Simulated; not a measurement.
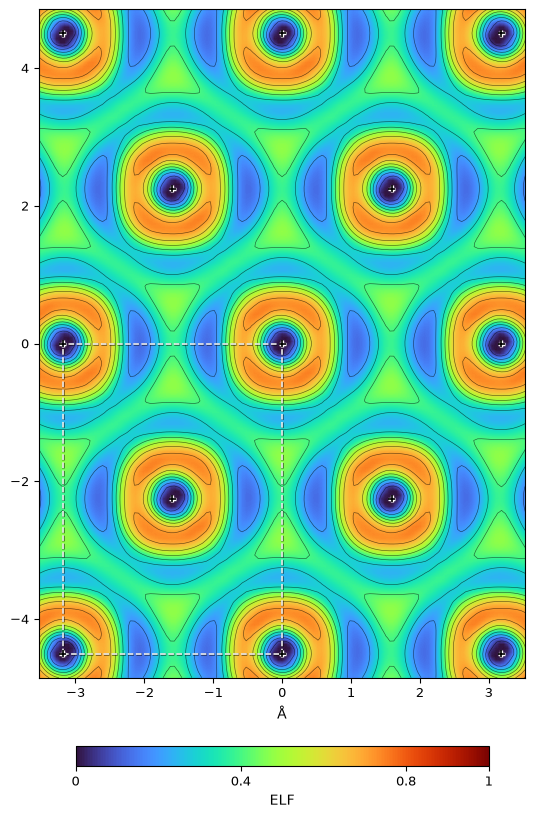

The ELF on a plane through atoms (crosses mark nuclei in the plane).

These are results of an electronic-structure code, DFT PBE, scalar-relativistic, plane waves, PAW, not measurements.

Candidates:
A. W, a = 3.18 Å, b = 3.18 Å, c = 3.18 Å, α = 90.00°, β = 90.00°, γ = 90.00°. Space group Im-3m.
B. TiGa₁₅O₂₄ (cell charge +1, with a compensating background) (cell with a defect), a = 7.64 Å, b = 7.76 Å, c = 8.52 Å, α = 72.52°, β = 75.43°, γ = 67.18°. The program warned that a starting moment wasn't kept; spin-polarised, but the moments vanished.
C. ZrSiO₄, a = 6.68 Å, b = 6.68 Å, c = 6.02 Å, α = 90.00°, β = 90.00°, γ = 90.00°. Space group I4₁/amd.

Question: Which candidate gave the map?

Answer: Candidate A: W on the (11̄0) plane of the conventional cell, which holds W. W–W (2.76 Å): the ELF is about 0.40 at the midpoint.

Timing: 3 timed runs behind this took 16 to 64 s of wall time each, on 1 to 8 threads of Arm Neoverse V1 or Intel Xeon Platinum 8488C (Sapphire Rapids). The hosts were shared, so the times are rough. The program was a development build.
